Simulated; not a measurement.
# Geometry relaxation of SnSe

The run: geometry relaxation of SnSe (4 atoms in the cell). Method and program: DFT PBE+D3(BJ), scalar-relativistic, plane waves, PAW, no spin polarisation.

The structure derives from a Materials Project entry. Figures and captions count atoms from 1; the log counts them from 0 in places.

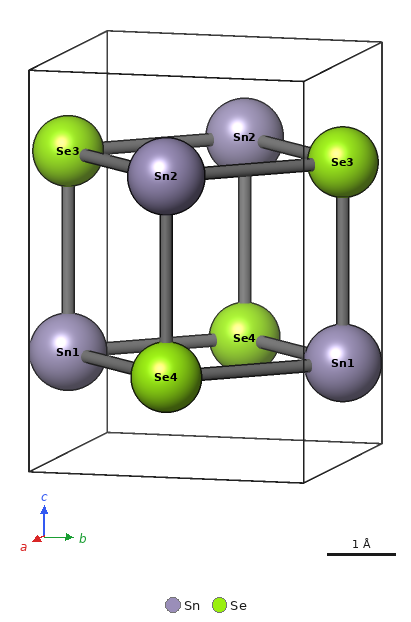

Fig. 1: The input geometry (ball-and-stick view of the cell of the calculation, seen slightly off an axis; atoms are numbered from 1 in the order of the input). Near neighbours in the crystal (not all of them lie inside the picture): Sn has 6 Se at 2.98 to 2.99 Å; Se has 6 Sn at 2.98 to 2.99 Å.

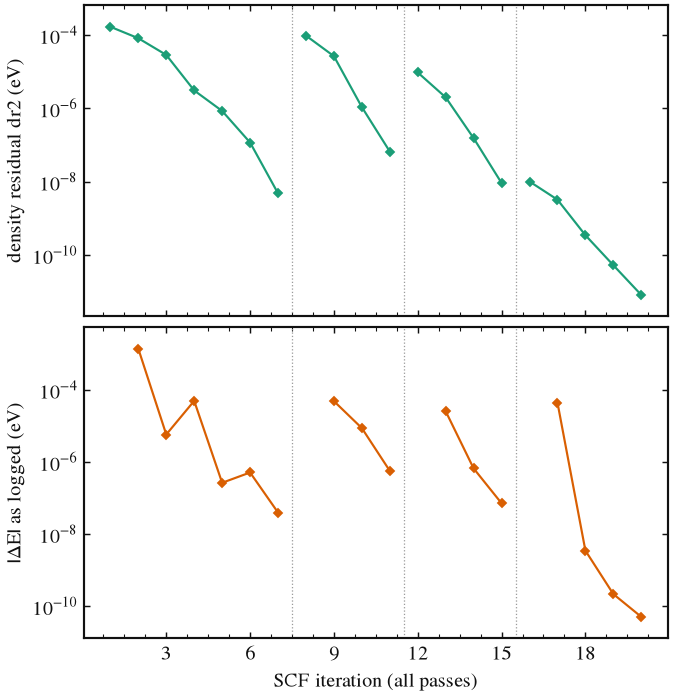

Fig. 2: Convergence of the self-consistent field: density residual dr2 and size of the energy change against the SCF iteration. The dotted lines part the SCF passes of the relaxation: geometry steps, rejected trials and re-solves on a re-selected basis. The passes take 7, 4, 4 and 5 iterations.

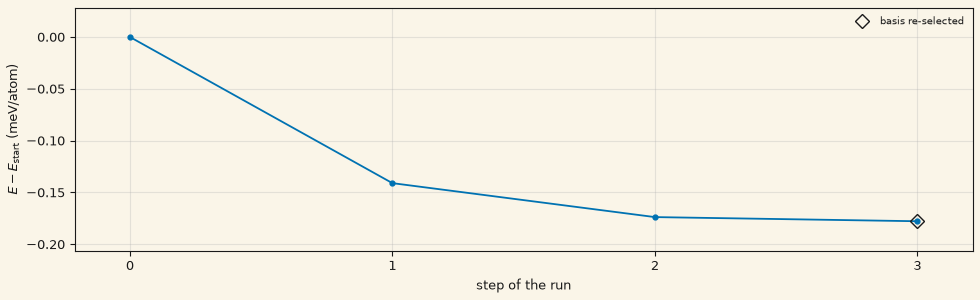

Fig. 3: Progress of the relaxation, step by step (the first geometry is step 0 here and step 1 in the log). The atoms keep their places relative to the cell (all moves are under 0.005 Å). The energy falls by 0.2 meV per atom in 2 geometry steps. The largest force component goes from 0.0012 to 0.0007 eV/Å. Pressure: 0.10 GPa at the start and 0.00 GPa at the end. A last SCF at the same geometry on a re-selected plane-wave basis shifts the energy by next to nothing (0.0 meV per atom).

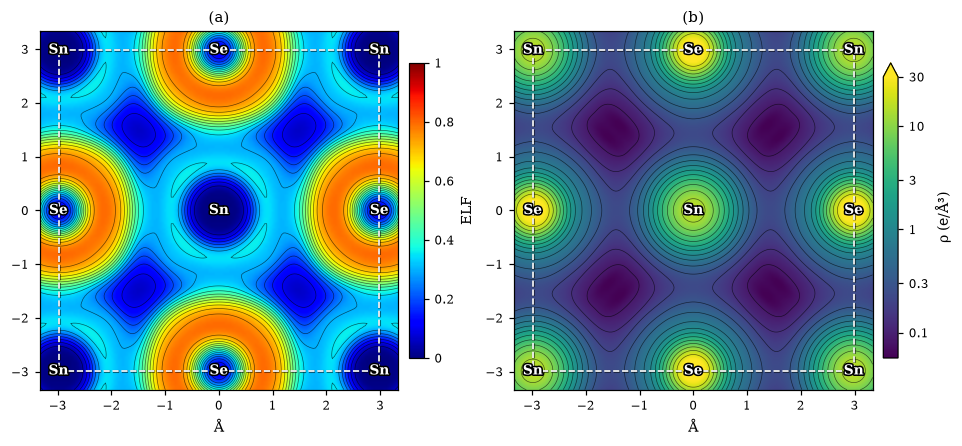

Fig. 4: (a) electron localisation function; (b) valence electron density on the (001) plane of the conventional cell. Atoms in the plane: Sn and Se. Sn–Se (2.99 Å): ρ at the midpoint is about 0.24 e/Å³; the ELF peaks at about 0.80 in the valence shell of Se, 0.8 Å from its nucleus, and drops to about 0.30 between the two atoms. Away from the nuclei the density in this plane falls to 0.06 e/Å³ at its lowest. In a PAW calculation such maps are meaningful between the atoms, not at the nuclei.

The input and output of the run follow.

## The input
```yaml
crystal:
  lattice:
    - [4.2130146656, 0.0, 0.0]
    - [0.0, 4.2130146656, 0.0]
    - [0.0, 0.0, 5.9864991123]
  atoms:
    - { symbol: Sn, position: [0.5, 0.0, 0.2501496767] }
    - { symbol: Sn, position: [0.0, 0.5, 0.7498503233] }
    - { symbol: Se, position: [0.5, 0.0, 0.7499237797] }
    - { symbol: Se, position: [0.0, 0.5, 0.2500762203] }
basis:
  ecutwfc: 420
kpoints:
  mp_grid: { grid: [6, 6, 6] }
hamiltonian:
  xc: pbe
  dispersion: d3bj
scf:
  occupations: { method: gaussian, width: 0.02 }
output:
  forces: true
  stress: true
  eigenvalues: true
  write_density: true
  write_potential: true
  elf: true
  volumetric_format: npy
relax:
  adjacent_minimum: "off"
  f_tol: 0.005
  max_steps: 80
  cell: { stress_tol: 0.05 }
```

Command:
```bash
dft run input.yaml --threads 1 --pin off --max-ram 2560MiB --backend cpu --events-out ev --progress --plain --runs-dir out
```

## The program's output
```
Engine: dft, aarch64-unknown-linux-gnu
Pseudopotentials: kind: paw
Pseudopotential: Sn, paw, valence charge 14, recommended cutoff 420 eV (normal), Sn.paw
Pseudopotential: Se, paw, valence charge 16, recommended cutoff 420 eV (normal), Se.paw
Functional definition: PBE
  parameter kappa = 0.804
  parameter beta = 0.06672455060314922
  exchange = pbe_x(kappa = kappa, mu = beta*pi^2/3)
  correlation = pbe_c(beta = beta)
Crystal: 4 atoms, lattice volume = 106.257 Å³
Basis set: ecut = 420 eV, 2073 PW (Γ), exchange–correlation on 60×60×90 points (8 copies of the dense FFT grid, shifted against one another)
Bands: 36, of which v1, the nominal top of the filled ones, is band 30 counted from 1 (29 counted from 0)
Symmetry: 16 space group operations
Space group: P4/nmm (ITA 129), of the structure as read, at distance tolerance 4.7e-5 Å
k-points: 40 of 216
Non-local potential: Sn, projectors of the file, l = 0: 2, l = 1: 2, l = 2: 2, l = 3: 2
Non-local potential: Se, projectors of the file, l = 0: 2, l = 1: 2, l = 2: 3, l = 3: 1
PAW form: soft (Blöchl's): semilocal exchange-correlation on the pseudo side does not see the compensation charge
PAW one-centre angular grid: Sn, 590 points (default); XC on 64 Gauss nodes
PAW one-centre angular grid: Se, 590 points (default); XC on 64 Gauss nodes
Initial density: superposition of atomic densities (neutral atoms: chi_scale 0, normalization atom), corrected by the library's trained network
Initial wavefunctions: pseudopotential atomic-orbital guess
Functional: x = pbe(κ = 0.804, μ = 0.2195149727645171), c = pbe(β = 0.06672455060314922)
SCF iter   1: F=—  HF=-22989.749671 eV  |F-HF|=—  |Δ(HF+E_count)|=         —  Δρ=4.96e-4  dr2=1.69e-4  ethr=1.77e-3  ⟨swp⟩=7.5  Hψ=5903  notcnv=0
preconditioner: auto → Resta (q_TF=auto, 2.480 Å⁻¹)  ε∞=2.9  [insulator: Δε(μ)=0.379 eV  Ē_g=16.706 eV  σ=0.020 eV  W_gap=1.00  n_scr=28 (ndim 8)  ℏωp=22.8 eV  f_vac=0.012  D(μ)=0.00/eV (n_scr^D=0)  ε∞_Penn≈2.9]
SCF iter   2: F=—  HF=-22989.748277 eV  |F-HF|=—  |Δ(HF+E_count)|=   1.39e-3  Δρ=3.67e-4  dr2=8.24e-5  ethr=2.81e-7  ⟨swp⟩=2.9  Hψ=3196  notcnv=0  defer=26
SCF iter   3: F=—  HF=-22989.748283 eV  |F-HF|=—  |Δ(HF+E_count)|=   5.80e-6  Δρ=2.22e-4  dr2=2.89e-5  ethr=1.37e-7  ⟨swp⟩=2.1  Hψ=2133  notcnv=0  defer=26
SCF iter   4: F=—  HF=-22989.748333 eV  |F-HF|=—  |Δ(HF+E_count)|=   4.97e-5  Δρ=5.51e-5  dr2=3.10e-6  ethr=4.82e-8  ⟨swp⟩=2.0  Hψ=2169  notcnv=0  defer=27
SCF iter   5: F=—  HF=-22989.748333 eV  |F-HF|=—  |Δ(HF+E_count)|=   2.66e-7  Δρ=3.10e-5  dr2=8.56e-7  ethr=5.16e-9  ⟨swp⟩=2.1  Hψ=2160  notcnv=0  defer=27
SCF iter   6: F=—  HF=-22989.748332 eV  |F-HF|=—  |Δ(HF+E_count)|=   5.13e-7  Δρ=1.15e-5  dr2=1.18e-7  ethr=1.43e-9  ⟨swp⟩=2.0  Hψ=2564  notcnv=0  defer=27
SCF iter   7: F=-22989.748332 eV  HF=-22989.748332 eV  |F-HF|=6.50e-9  |Δ(HF+E_count)|=   3.98e-8  Δρ=2.56e-6  dr2=4.85e-9  ethr=1.67e-10  ⟨swp⟩=11.3  Hψ=9880  notcnv=0
SCF 1 converged in 7 iterations: F = -22989.748332 eV  dr2 = 4.85e-9
  greatest PAW one-centre occupation: 1.000 electrons in one spin orbital (limit 2), on the Se atom at site 3 (counted from 0), in its partial waves of l = 2
relax step   1: F+E_penalty+E_count = -22989.74833213 eV  Δ(F+E_penalty+E_count) = +0.000e0 eV  max|allowed force component| = 1.175e-3 eV/Å  Δτ_max = 0.0000 Å  P = +0.095 GPa  Ω = 106.257 Å³  (7 SCF iters, dr2 threshold 1.00e-7 eV, accepted)
Crystal: 4 atoms, lattice volume = 106.550 Å³
Basis set: ecut = 420 eV, 2071 PW (Γ), exchange–correlation on 60×60×90 points (8 copies of the dense FFT grid, shifted against one another)
Initial density: handed on by an earlier stage of this run
Initial wavefunctions: those handed on with the density
iter 1 solved again at ethr=1.03e-7 eV; its pass at ethr=3.10e-3 eV (dr2=6.16e-5 eV) is discarded
SCF iter   1: F=—  HF=-22989.748955 eV  |F-HF|=—  |Δ(HF+E_count)|=         —  Δρ=2.51e-4  dr2=9.71e-5  ethr=1.03e-7  ⟨swp⟩=3.0  Hψ=7653  notcnv=0
preconditioner: auto → Resta (q_TF=auto, 2.479 Å⁻¹)  ε∞=2.9  [insulator: Δε(μ)=0.399 eV  Ē_g=16.695 eV  σ=0.020 eV  W_gap=1.00  n_scr=28 (ndim 8)  ℏωp=22.8 eV  f_vac=0.013  D(μ)=0.00/eV (n_scr^D=0)  ε∞_Penn≈2.9]
SCF iter   2: F=—  HF=-22989.748906 eV  |F-HF|=—  |Δ(HF+E_count)|=   4.89e-5  Δρ=1.36e-4  dr2=2.67e-5  ethr=1.03e-7  ⟨swp⟩=2.0  Hψ=1657  notcnv=0
SCF iter   3: F=—  HF=-22989.748897 eV  |F-HF|=—  |Δ(HF+E_count)|=   8.72e-6  Δρ=2.51e-5  dr2=1.09e-6  ethr=4.46e-8  ⟨swp⟩=2.4  Hψ=2183  notcnv=0
SCF iter   4: F=-22989.748896 eV  HF=-22989.748896 eV  |F-HF|=1.76e-8  |Δ(HF+E_count)|=   5.70e-7  Δρ=6.61e-6  dr2=6.70e-8  ethr=4.62e-10  ⟨swp⟩=10.7  Hψ=12730  notcnv=0
SCF 2 converged in 4 iterations: F = -22989.748896 eV  dr2 = 6.70e-8
relax step   2: F+E_penalty+E_count = -22989.74889648 eV  Δ(F+E_penalty+E_count) = -5.643e-4 eV  max|allowed force component| = 1.035e-3 eV/Å  Δτ_max = 0.0005 Å  P = -0.057 GPa  Ω = 106.550 Å³  energy of the carried Pulay correction = -4.327e-5 eV  (4 SCF iters, dr2 threshold 2.77e-7 eV, accepted)
Crystal: 4 atoms, lattice volume = 106.437 Å³
iter 1 solved again at ethr=1.63e-8 eV; its pass at ethr=3.10e-3 eV (dr2=9.79e-6 eV) is discarded
SCF iter   1: F=—  HF=-22989.749053 eV  |F-HF|=—  |Δ(HF+E_count)|=         —  Δρ=7.62e-5  dr2=9.60e-6  ethr=1.63e-8  ⟨swp⟩=3.0  Hψ=7119  notcnv=0
preconditioner: auto → Resta (q_TF=auto, 2.480 Å⁻¹)  ε∞=2.9  [insulator: Δε(μ)=0.397 eV  Ē_g=16.701 eV  σ=0.020 eV  W_gap=1.00  n_scr=28 (ndim 8)  ℏωp=22.8 eV  f_vac=0.013  D(μ)=0.00/eV (n_scr^D=0)  ε∞_Penn≈2.9]
SCF iter   2: F=—  HF=-22989.749027 eV  |F-HF|=—  |Δ(HF+E_count)|=   2.56e-5  Δρ=3.77e-5  dr2=2.01e-6  ethr=1.60e-8  ⟨swp⟩=2.0  Hψ=1623  notcnv=0
SCF iter   3: F=—  HF=-22989.749027 eV  |F-HF|=—  |Δ(HF+E_count)|=   6.65e-7  Δρ=1.01e-5  dr2=1.55e-7  ethr=3.36e-9  ⟨swp⟩=2.2  Hψ=2550  notcnv=0
SCF iter   4: F=-22989.749027 eV  HF=-22989.749027 eV  |F-HF|=3.03e-9  |Δ(HF+E_count)|=   7.17e-8  Δρ=2.34e-6  dr2=9.27e-9  ethr=7.78e-11  ⟨swp⟩=8.9  Hψ=10124  notcnv=0
SCF 3 converged in 4 iterations: F = -22989.749027 eV  dr2 = 9.27e-9
relax step   3: F+E_penalty+E_count = -22989.74902668 eV  Δ(F+E_penalty+E_count) = -1.302e-4 eV  max|allowed force component| = 7.023e-4 eV/Å  Δτ_max = 0.0003 Å  P = +0.000 GPa  Ω = 106.437 Å³  energy of the carried Pulay correction = -2.652e-5 eV  (4 SCF iters, dr2 threshold 4.67e-8 eV, accepted)
Basis set: ecut = 420 eV, 2071 PW (Γ), exchange–correlation on 60×60×80 points (8 copies of the dense FFT grid, shifted against one another)
Initial wavefunctions: pseudopotential atomic-orbital guess (no wavefunctions were taken with the density)
iter 1 solved again at ethr=1.27e-7 eV; its pass at ethr=3.10e-3 eV (dr2=7.61e-5 eV) is discarded
SCF iter   1: F=—  HF=-22989.749087 eV  |F-HF|=—  |Δ(HF+E_count)|=         —  Δρ=3.80e-6  dr2=1.02e-8  ethr=1.27e-7  ⟨swp⟩=3.2  Hψ=9654  notcnv=0
eigensolver tolerance schedule: the retry pair's looser diagonalisation over-reported the residual by 7438.28 of it (diagonalisation noise at 0.44 of the residual, at the tolerance the schedule requests for it); recorded, not acted on — ethr = c·dr2/N_el stays at c = 1.0e-1
preconditioner: auto → Resta (q_TF=auto, 2.480 Å⁻¹)  ε∞=2.9  [insulator: Δε(μ)=0.397 eV  Ē_g=16.700 eV  σ=0.020 eV  W_gap=1.00  n_scr=28 (ndim 8)  ℏωp=22.8 eV  f_vac=0.014  D(μ)=0.00/eV (n_scr^D=0)  ε∞_Penn≈2.9]
SCF iter   2: F=—  HF=-22989.749043 eV  |F-HF|=—  |Δ(HF+E_count)|=   4.45e-5  Δρ=2.04e-6  dr2=3.26e-9  ethr=1.71e-11  ⟨swp⟩=3.0  Hψ=3156  notcnv=0
SCF iter   3: F=—  HF=-22989.749043 eV  |F-HF|=—  |Δ(HF+E_count)|=   3.50e-9  Δρ=5.72e-7  dr2=3.50e-10  ethr=5.44e-12  ⟨swp⟩=2.6  Hψ=2317  notcnv=0
SCF iter   4: F=—  HF=-22989.749043 eV  |F-HF|=—  |Δ(HF+E_count)|=  2.18e-10  Δρ=2.14e-7  dr2=5.31e-11  ethr=1.00e-12  ⟨swp⟩=2.5  Hψ=2271  notcnv=0
SCF iter   5: F=-22989.749043 eV  HF=-22989.749043 eV  |F-HF|=7.28e-12  |Δ(HF+E_count)|=  5.09e-11  Δρ=7.17e-8  dr2=8.21e-12  ethr=1.00e-12  ⟨swp⟩=6.1  Hψ=5873  notcnv=0
SCF 4 converged in 5 iterations: F = -22989.749043 eV  dr2 = 8.21e-12
relax step   4: F+E_penalty+E_count = -22989.74904283 eV  Δ(F+E_penalty+E_count) = -1.615e-5 eV  max|allowed force component| = 7.042e-4 eV/Å  Δτ_max = 0.0000 Å  P = -0.000 GPa  Ω = 106.437 Å³  stress off target by 6.76e-4 GPa  SCF on the basis re-selected at this cell (its energy is not comparable with the rows above)  (5 SCF iters)
basis re-selected at this cell: Δ(F+E_penalty+E_count) = -1.615e-5 eV, ΔP = -0.000 GPa vs the last step (what re-selecting the basis moved, of the pressure what is left beyond the Pulay correction that the steps carried, after the strain that the cell walked since its last selection, with what the two solves' SCF thresholds leave and, on support functions, any second-order correction that the steps lacked; it is no measure of the basis error at this ecutwfc). The dense FFT grid was sized anew with the basis: this SCF ran on 30×30×40 points, the steps before it on 30×30×45, so part of this shift can come from that change (see relax.cell in the input reference). This SCF's stress stands 6.76e-4 GPa from its target on what of the cell is left free (relax.cell.stress_tol is 5.00e-2 GPa) and its largest allowed force component is 7.04e-4 eV/Å (relax.f_tol is 5.00e-3 eV/Å): within both
SCF converged after 5 iterations
Free energy (F): -22989.749043 eV
Harris-Foulkes:  -22989.749043 eV  (|F-HF|=7.28e-12)
Internal energy: -22989.749043 eV  (E = F + TS)
E sigma→0 (E₀):  -22989.749043 eV
Fermi energy:    9.622646 eV
--- Per-component energies (eV) ---
  E_band       = -934.072042
  E_kinetic    = 607.654817
  E_local      = -6566.775426  (includes V_loc(G=0)·N_el)
  E_nonlocal   = -1257.002618
  E_hartree    = 3466.803771
  E_xc         = -975.832191
  E_vxc        = -390.553535  (∫ρ·V_xc dr)
  E_paw        = -12088.026014  (= ΣΔE_a)
  E_vpaw       = -261.001391  (= ΣTr[D̂ρ^β])
  E_aug_tail   = -0.001257  (compensation charges beyond the density's cutoff)
  E_ewald      = -6175.120377
  E_disp       = -1.449746  (pairwise vdW)
  E_smearing   = -0.000000  (= −TS)
  E_closure    = -0.000000  (closes the sum)
  Σ components = -22989.749043   (vs F -22989.749043, Δ=0.00e0)
--- Forces (eV/Å), atoms counted from 1 ---
  atom   1  Sn     0.00000000     0.00000000    -0.00070422
  atom   2  Sn    -0.00000000    -0.00000000     0.00070422
  atom   3  Se    -0.00000000    -0.00000000     0.00048826
  atom   4  Se     0.00000000     0.00000000    -0.00048826
  max |Σ_I F_I| component: 1.08e-19 eV/Å
--- Stress (GPa, compression-positive) ---
       -0.000366      -0.000000      -0.000000
       -0.000000      -0.000366      -0.000000
       -0.000000      -0.000000       0.000676
  P = ⅓ Tr σ = -0.0000 GPa (-0.000 kbar)
--- Band table (eV; the first three rows and the last of 40) ---
  k-point 0: bands = ["-38.3039", "-38.3038", "-38.3021", "-38.3020", "-38.3020", "-38.3020", "-38.3007", "-38.3007", "-38.3005", "-38.3005", "-12.1946", "-12.1694", "-12.1633", "-12.1633", "-12.1621", "-12.1620", "-12.1608", "-12.1524", "-12.1439", "-12.1439", "-4.6006", "-3.3174", "3.4325", "3.8014", "4.4533", "5.6862", "5.6862", "7.1765", "7.1765", "7.1772", "12.3858", "13.8518", "13.8534", "13.8534", "14.9274", "14.9274"]
  k-point 1: bands = ["-38.3038", "-38.3038", "-38.3021", "-38.3020", "-38.3020", "-38.3020", "-38.3007", "-38.3007", "-38.3005", "-38.3005", "-12.1918", "-12.1689", "-12.1635", "-12.1626", "-12.1621", "-12.1621", "-12.1602", "-12.1530", "-12.1453", "-12.1453", "-4.5321", "-3.4256", "2.9730", "4.0784", "4.6953", "5.7689", "5.7689", "7.0539", "7.0539", "7.7391", "12.4896", "12.6530", "13.7539", "13.7539", "14.7645", "14.7645"]
  k-point 2: bands = ["-38.3038", "-38.3038", "-38.3021", "-38.3020", "-38.3020", "-38.3020", "-38.3006", "-38.3006", "-38.3006", "-38.3006", "-12.1844", "-12.1681", "-12.1676", "-12.1639", "-12.1587", "-12.1586", "-12.1586", "-12.1545", "-12.1489", "-12.1489", "-4.3346", "-3.7012", "2.7908", "3.4502", "6.0047", "6.0047", "6.1116", "6.7402", "6.7402", "8.5893", "11.0877", "12.7998", "13.2615", "13.7554", "13.7554", "14.0023"]
  k-point 39: bands = ["-38.3039", "-38.3039", "-38.3019", "-38.3019", "-38.3019", "-38.3019", "-38.3006", "-38.3006", "-38.3006", "-38.3006", "-12.1832", "-12.1832", "-12.1612", "-12.1612", "-12.1575", "-12.1575", "-12.1575", "-12.1575", "-12.1427", "-12.1427", "-3.2877", "-3.2877", "2.4650", "2.4650", "4.5848", "4.5848", "4.5875", "4.5875", "8.6362", "8.6362", "10.9552", "10.9552", "14.2546", "14.2546", "14.2555", "14.2555"]
--- Relaxed structure (3 steps of the walk, 3 accepted, 1 SCFs on fresh bases) ---
  F+E_penalty+E_count = -22989.74904283 eV   max|allowed force component| = 7.042e-4 eV/Å   (the final SCF, on the basis selected at the relaxed cell)
  cell:  # Å, volume = 106.4370 Å³
    - [4.222010791926132, 2.997909721736547e-34, -9.422001982600576e-34]
    - [2.997909721736547e-34, 4.222010791926132, -3.7473871521706838e-34]
    - [-1.3388229327916248e-33, -5.324863937239417e-34, 5.971097198838484]
  atoms:
    - { symbol: Sn, position: [0.5, -3.482107389287448e-36, 0.2500887139819529] }
    - { symbol: Sn, position: [2.0312293104176816e-35, 0.5, 0.7499112860180471] }
    - { symbol: Se, position: [0.5, 2.9463985601662937e-36, 0.7499351865148242] }
    - { symbol: Se, position: [-2.129442595756554e-35, 0.5, 0.25006481348517584] }
```

## Trajectory as extended XYZ (Å, eV, eV/Å), 4 frames, from step=1 to step=4
```
4
Lattice="4.2130 0.0000 0.0000 0.0000 4.2130 0.0000 0.0000 0.0000 5.9865" Properties=species:S:1:pos:R:3:forces:R:3 step=1 energy=-22989.74833 pressure_GPa=0.10
Sn    2.1065    0.0000    1.4975    0.0000   0.0000  -0.0012
Sn    0.0000    2.1065    4.4890    0.0000   0.0000   0.0012
Se    2.1065    0.0000    4.4894    0.0000   0.0000   0.0004
Se    0.0000    2.1065    1.4971    0.0000   0.0000  -0.0004
4
Lattice="4.2260 0.0000 0.0000 0.0000 4.2260 0.0000 0.0000 0.0000 5.9663" Properties=species:S:1:pos:R:3:forces:R:3 step=2 energy=-22989.74890 pressure_GPa=-0.06
Sn    2.1130    0.0000    1.4919    0.0000   0.0000  -0.0003
Sn    0.0000    2.1130    4.4744    0.0000   0.0000   0.0003
Se    2.1130    0.0000    4.4741    0.0000   0.0000   0.0010
Se    0.0000    2.1130    1.4922    0.0000   0.0000  -0.0010
4
Lattice="4.2220 0.0000 0.0000 0.0000 4.2220 0.0000 0.0000 0.0000 5.9711" Properties=species:S:1:pos:R:3:forces:R:3 step=3 energy=-22989.74903 pressure_GPa=0.00
Sn    2.1110    0.0000    1.4933    0.0000   0.0000  -0.0007
Sn    0.0000    2.1110    4.4778    0.0000   0.0000   0.0007
Se    2.1110    0.0000    4.4779    0.0000   0.0000   0.0005
Se    0.0000    2.1110    1.4932    0.0000   0.0000  -0.0005
4
Lattice="4.2220 0.0000 0.0000 0.0000 4.2220 0.0000 0.0000 0.0000 5.9711" Properties=species:S:1:pos:R:3:forces:R:3 step=4 energy=-22989.74904 pressure_GPa=-0.00
Sn    2.1110    0.0000    1.4933    0.0000   0.0000  -0.0007
Sn    0.0000    2.1110    4.4778    0.0000   0.0000   0.0007
Se    2.1110    0.0000    4.4779    0.0000   0.0000   0.0005
Se    0.0000    2.1110    1.4932    0.0000   0.0000  -0.0005
```

## Key numbers

- outcome: converged
- space group (tolerance 0.01 Å): I4/mmm (139) → Fm-3m (225)
- electrons treated: 60
- free energy: −22989.7490 eV
- Fermi energy: 9.623 eV
- gap on the k-point mesh: 0.40 eV
- pressure: 0.00 GPa
- final volume: 106.44 Å³
- largest force (length of the vector) at the end: 0.001 eV/Å
- final cell: a = 4.222 Å, b = 4.222 Å, c = 5.971 Å, α = 90.00°, β = 90.00°, γ = 90.00°
- hardware: 1 thread of Arm Neoverse V1, 24 GiB of memory available, shared host
- wall time: 41 s
- peak memory: 0.43 GiB
